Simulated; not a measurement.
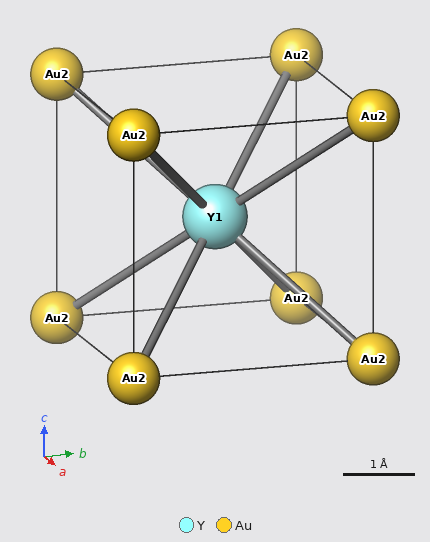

The structure as given in the input (ball-and-stick view of the cell of the calculation, seen slightly off an axis; atoms are numbered from 1 in the order of the input). Near neighbours in the crystal (not all of them lie inside the picture): Y has 8 Au at 3.08 Å; Au has 8 Y at 3.08 Å.

# Two runs on YAu

System: YAu (2 atoms in the cell).
Method of the first run: DFT PBEsol, scalar-relativistic, plane waves, PAW, no spin polarisation.

The structure derives from an entry of the Crystallography Open Database. Text and figures count atoms from 1; the logs count them from 0 in places.

### The input, the first run
```yaml
crystal:
  lattice:
    - [3.559, 0.0, 0.0]
    - [0.0, 3.559, 0.0]
    - [0.0, 0.0, 3.559]
  atoms:
    - { symbol: "Y", position: [0.5, 0.5, 0.5] }
    - { symbol: Au, position: [0.0, 0.0, 0.0] }
basis:
  ecutwfc: 420
kpoints:
  mp_grid: { grid: [6, 6, 6] }
hamiltonian:
  xc: pbesol
scf:
  occupations: { method: gaussian, width: 0.1 }
output:
  forces: true
  stress: true
  eigenvalues: true
```

Hardware: 1 thread of an x86-64 CPU, shared host.

### Output, shortened to warnings, some set-up lines, iterations and results (the first run)
```
Basis set: ecut = 420 eV, 895 PW (Γ), exchange–correlation on 48×48×48 points (8 copies of the dense FFT grid, shifted against one another)
Symmetry: 48 space group operations
k-points: 20 of 216
Initial density: superposition of atomic densities (neutral atoms: chi_scale 0, normalization atom), corrected by the library's trained network
[...]
SCF iter   1: F=—  HF=-16803.912026 eV  |F-HF|=—  |Δ(HF+E_count)|=         —  Δρ=3.76e-3  dr2=6.15e-3  ethr=1.77e-3  ⟨swp⟩=4.4  Hψ=1508  notcnv=0
SCF iter   2: F=—  HF=-16803.911936 eV  |F-HF|=—  |Δ(HF+E_count)|=   9.03e-5  Δρ=1.51e-3  dr2=7.63e-4  ethr=2.05e-5  ⟨swp⟩=2.0  Hψ=669  notcnv=0
SCF iter   3: F=—  HF=-16803.911686 eV  |F-HF|=—  |Δ(HF+E_count)|=   2.49e-4  Δρ=6.38e-4  dr2=1.45e-4  ethr=2.54e-6  ⟨swp⟩=2.2  Hψ=479  notcnv=0
SCF iter   4: F=—  HF=-16803.911637 eV  |F-HF|=—  |Δ(HF+E_count)|=   4.92e-5  Δρ=1.06e-4  dr2=2.60e-6  ethr=4.85e-7  ⟨swp⟩=2.0  Hψ=558  notcnv=0
SCF iter   5: F=—  HF=-16803.911601 eV  |F-HF|=—  |Δ(HF+E_count)|=   3.67e-5  Δρ=1.48e-5  dr2=9.71e-8  ethr=8.68e-9  ⟨swp⟩=2.4  Hψ=678  notcnv=0
SCF iter   6: F=-16803.911601 eV  HF=-16803.911601 eV  |F-HF|=1.82e-11  |Δ(HF+E_count)|=   1.29e-8  Δρ=1.90e-6  dr2=1.13e-9  ethr=3.24e-10  ⟨swp⟩=3.2  Hψ=1368  notcnv=0
SCF 1 converged in 6 iterations: F = -16803.911601 eV  dr2 = 1.13e-9
SCF converged after 6 iterations
Free energy (F): -16803.911601 eV
Harris-Foulkes:  -16803.911601 eV  (|F-HF|=1.82e-11)
Internal energy: -16803.907798 eV  (E = F + TS)
E sigma→0 (E₀):  -16803.909699 eV
Entropy (-TS):   -0.003803 eV (-1.901 meV/atom)
Fermi energy:    14.894476 eV
--- Per-component energies (eV) ---
  E_band       = -388.816828
  E_kinetic    = 910.346823
  E_local      = -2782.855897  (includes V_loc(G=0)·N_el)
  E_nonlocal   = 125.691550
  E_hartree    = 1125.050880
  E_xc         = -400.044131
  E_vxc        = -475.061069  (∫ρ·V_xc dr)
  E_paw        = -12337.835696  (= ΣΔE_a)
  E_vpaw       = -417.040456  (= ΣTr[D̂ρ^β])
  E_aug_tail   = 0.001364  (compensation charges beyond the density's cutoff)
  E_ewald      = -3444.720942
  E_core_change = 0.458252  (= ΣΔE_core)
  E_smearing   = -0.003803  (= −TS)
  E_closure    = -0.000000  (closes the sum)
  Σ components = -16803.911601   (vs F -16803.911601, Δ=0.00e0)
--- Forces (eV/Å), atoms counted from 1 ---
  atom   1  Y      0.00000000    -0.00000000     0.00000000
  atom   2  Au    -0.00000000     0.00000000    -0.00000000
  max |Σ_I F_I| component: 8.81e-30 eV/Å
--- Stress (GPa, compression-positive) ---
       -0.491615       0.000000       0.000000
       -0.000000      -0.491615       0.000000
        0.000000      -0.000000      -0.491615
  P = ⅓ Tr σ = -0.4916 GPa (-4.916 kbar)
```

For the second run the input was changed thus:
```diff
-    - [3.559, 0.0, 0.0]
-    - [0.0, 3.559, 0.0]
-    - [0.0, 0.0, 3.559]
+    - [3.40831194, 0.0, 0.0]
+    - [0.0, 3.40831194, 0.0]
+    - [0.0, 0.0, 3.72862194]
-    - { symbol: "Y", position: [0.5, 0.5, 0.5] }
-    - { symbol: Au, position: [0.0, 0.0, 0.0] }
+    - { symbol: "Y", position: [0.5, 0.5, 0.5421466704] }
+    - { symbol: Au, position: [0.0, 0.0, -0.0421466704] }
-  mp_grid: { grid: [6, 6, 6] }
+  mp_grid: { grid: [12, 12, 10] }
```

What does this change do to the results?

With the same functional and potentials, the second run lies 104.7 meV per atom higher (other lines of the input change too). The pressure goes from −0.49 to 6.32 GPa. The largest force goes from 0.000 to 1.027 eV/Å. The volume per atom goes from 22.54 to 21.66 Å³. The number of SCF iterations is the same. The irreducible k-points go from 20 to 168. The plane waves at Γ go from 895 to 841.

### Output, shortened to warnings, some set-up lines, iterations and results (the second run)
```
Basis set: ecut = 420 eV, 841 PW (Γ), exchange–correlation on 48×48×50 points (8 copies of the dense FFT grid, shifted against one another)
Symmetry: 8 space group operations
k-points: 168 of 1440 (time reversal used)
Initial density: superposition of atomic densities (neutral atoms: chi_scale 0, normalization atom), corrected by the library's trained network
[...]
SCF iter   1: F=—  HF=-16803.703492 eV  |F-HF|=—  |Δ(HF+E_count)|=         —  Δρ=4.69e-3  dr2=9.75e-3  ethr=1.77e-3  ⟨swp⟩=4.6  Hψ=12788  notcnv=0
SCF iter   2: F=—  HF=-16803.702766 eV  |F-HF|=—  |Δ(HF+E_count)|=   7.27e-4  Δρ=1.96e-3  dr2=1.43e-3  ethr=3.25e-5  ⟨swp⟩=2.0  Hψ=5484  notcnv=0
SCF iter   3: F=—  HF=-16803.702344 eV  |F-HF|=—  |Δ(HF+E_count)|=   4.22e-4  Δρ=7.07e-4  dr2=2.11e-4  ethr=4.76e-6  ⟨swp⟩=2.5  Hψ=4867  notcnv=0
SCF iter   4: F=—  HF=-16803.702279 eV  |F-HF|=—  |Δ(HF+E_count)|=   6.51e-5  Δρ=1.11e-4  dr2=4.17e-6  ethr=7.04e-7  ⟨swp⟩=2.1  Hψ=4780  notcnv=0
SCF iter   5: F=—  HF=-16803.702267 eV  |F-HF|=—  |Δ(HF+E_count)|=   1.20e-5  Δρ=2.18e-5  dr2=1.68e-7  ethr=1.39e-8  ⟨swp⟩=2.4  Hψ=5109  notcnv=0
SCF iter   6: F=-16803.702267 eV  HF=-16803.702267 eV  |F-HF|=1.75e-10  |Δ(HF+E_count)|=   1.66e-8  Δρ=4.20e-6  dr2=6.89e-9  ethr=3.33e-10  ⟨swp⟩=5.1  Hψ=12759  notcnv=0
SCF 1 converged in 6 iterations: F = -16803.702267 eV  dr2 = 6.89e-9
SCF converged after 6 iterations
Free energy (F): -16803.702267 eV
Harris-Foulkes:  -16803.702267 eV  (|F-HF|=1.75e-10)
Internal energy: -16803.696900 eV  (E = F + TS)
E sigma→0 (E₀):  -16803.699583 eV
Entropy (-TS):   -0.005367 eV (-2.683 meV/atom)
Fermi energy:    15.734164 eV
--- Per-component energies (eV) ---
  E_band       = -370.362343
  E_kinetic    = 913.524936
  E_local      = -2748.871677  (includes V_loc(G=0)·N_el)
  E_nonlocal   = 125.619119
  E_hartree    = 1116.619698
  E_xc         = -401.274042
  E_vxc        = -476.705110  (∫ρ·V_xc dr)
  E_paw        = -12337.930831  (= ΣΔE_a)
  E_vpaw       = -417.168909  (= ΣTr[D̂ρ^β])
  E_aug_tail   = 0.001384  (compensation charges beyond the density's cutoff)
  E_ewald      = -3471.843739
  E_core_change = 0.458252  (= ΣΔE_core)
  E_smearing   = -0.005367  (= −TS)
  E_closure    = -0.000000  (closes the sum)
  Σ components = -16803.702267   (vs F -16803.702267, Δ=0.00e0)
--- Forces (eV/Å), atoms counted from 1 ---
  atom   1  Y      0.00000000     0.00000000    -1.02727286
  atom   2  Au     0.00000000     0.00000000     1.02730784
  max |Σ_I F_I| component: 3.50e-5 eV/Å
--- Stress (GPa, compression-positive) ---
        8.581345       0.000000      -0.000000
        0.000000       8.581345       0.000000
       -0.000000       0.000000       1.804166
  P = ⅓ Tr σ = 6.3223 GPa (63.223 kbar)
```

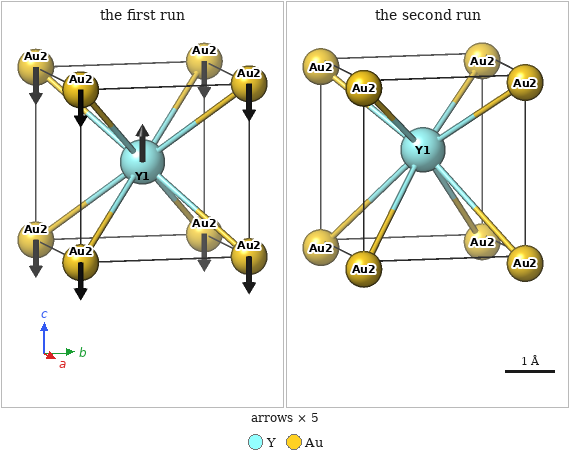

The two input geometries at one scale (ball-and-stick view of the cell of the calculation, seen slightly off an axis). The black arrows on the first give the shifts of the atoms relative to the cell, with their mean removed, magnified 5 times. The largest moves relative to the cell, 0.16 Å, are those of Y1 and Au2. By element the largest moves are Y 0.16 Å, Au 0.16 Å. (The mean shift of all atoms is removed.) The drawn cell changes as follows: a = b 3.559 → 3.408 Å (−4.2 %), c 3.559 → 3.729 Å (+4.8 %); the volume changes by −3.9 %. Among the contacts that change: Y1–Au2 3.082 → 2.865 Å.

### The two runs side by side

| quantity | the first run | the second run |
| --- | --- | --- |
| outcome | converged | converged |
| free energy per atom (eV) | −8401.9558 | −8401.8511 |
| energy per atom, smearing taken to zero (eV) | −8401.9548 | −8401.8498 |
| gap on the mesh (eV) | 0.00 | 0.00 |
| pressure (GPa) | −0.49 | 6.32 |
| volume per atom (Å³) | 22.54 | 21.66 |
| largest force (eV/Å) | 0.000 | 1.027 |
| SCF iterations | 6 | 6 |
| irreducible k-points | 20 | 168 |
| plane waves at Γ | 895 | 841 |

For both runs: Spin–orbit coupling is left out, which matters for Au.

Cost: of two timed runs behind this (PBEsol single point; inputs of 2 atoms), the shorter needed 0.93 s of wall time and the longer 2.8 s, on one thread of Arm Neoverse V2 (where recorded). Some machines were shared, so the times are rough. The program was a development build.
